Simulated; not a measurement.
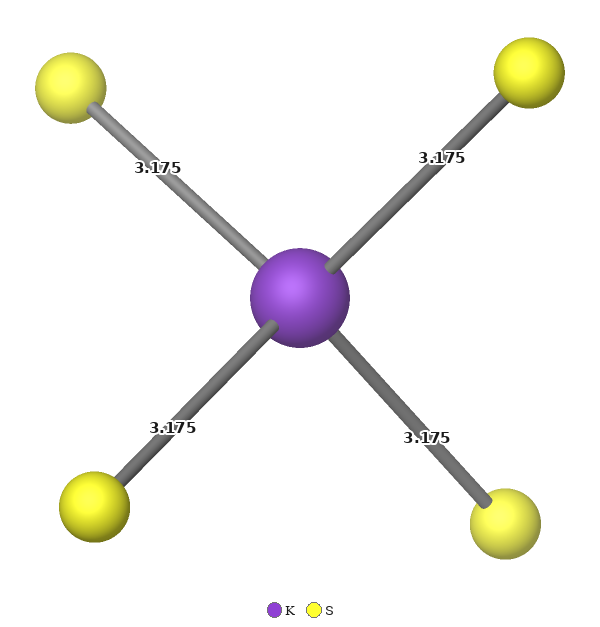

The surroundings of site K1 (at 0.250, 0.250, 0.750) in K₂S (Fm-3m, No. 225), with bond lengths in Å.

The cell is taken from coordinates from a relaxation with the program, DFT, PBEsol, plane waves, PAW.

```xyz
12
Lattice="7.3312 0.0000 0.0000 0.0000 7.3312 0.0000 0.0000 0.0000 7.3312" Properties=species:S:1:pos:R:3 pbc="T T T"
K     1.8328    1.8328    5.4984
K     1.8328    5.4984    5.4984
S     0.0000    0.0000    0.0000
K     1.8328    5.4984    1.8328
K     1.8328    1.8328    1.8328
S     0.0000    3.6656    3.6656
K     5.4984    1.8328    1.8328
K     5.4984    5.4984    1.8328
S     3.6656    0.0000    3.6656
K     5.4984    5.4984    5.4984
K     5.4984    1.8328    5.4984
S     3.6656    3.6656    0.0000
```

Bond valence s = exp((R0 − d)/b), R0 fitted to published crystal structures with b = 0.37 Å; R0 in Å: K+–S 2.580.

Calculate the bond-valence sum of K1 from the bonds drawn.

Answer. 4 × 0.200 = 0.80 v.u., against a formal valence of 1: underbonded (bonds long for this ion) by 0.20.

And over the whole structure?

Answer.
```csv
site,"x, y, z",formal valence,bond-valence sum,difference
K1,"0.250, 0.250, 0.750",+1,0.80,-0.20
S1,"0.000, 0.000, 0.000",−2,1.60,-0.40
```

These sums include all anions within 5 Å. The global instability index (root mean square of the differences over all atoms) is 0.28 v.u.: above 0.2, which by the usual rule of thumb marks a strained structure, or a parameter that doesn't suit the bond.

The PBEsol relaxation behind this (3 atoms in its input) needed 2.1 s of wall time on 2 threads of AMD EPYC 7R13 (Zen 3), with a peak memory of 0.49 GiB. Launch command: `dft run input.yaml --threads 2 --pin off --max-ram 18432MiB --backend cpu --events-out ev --progress --plain --runs-dir out`. The host was shared, so the time is rough. The program was a development build.
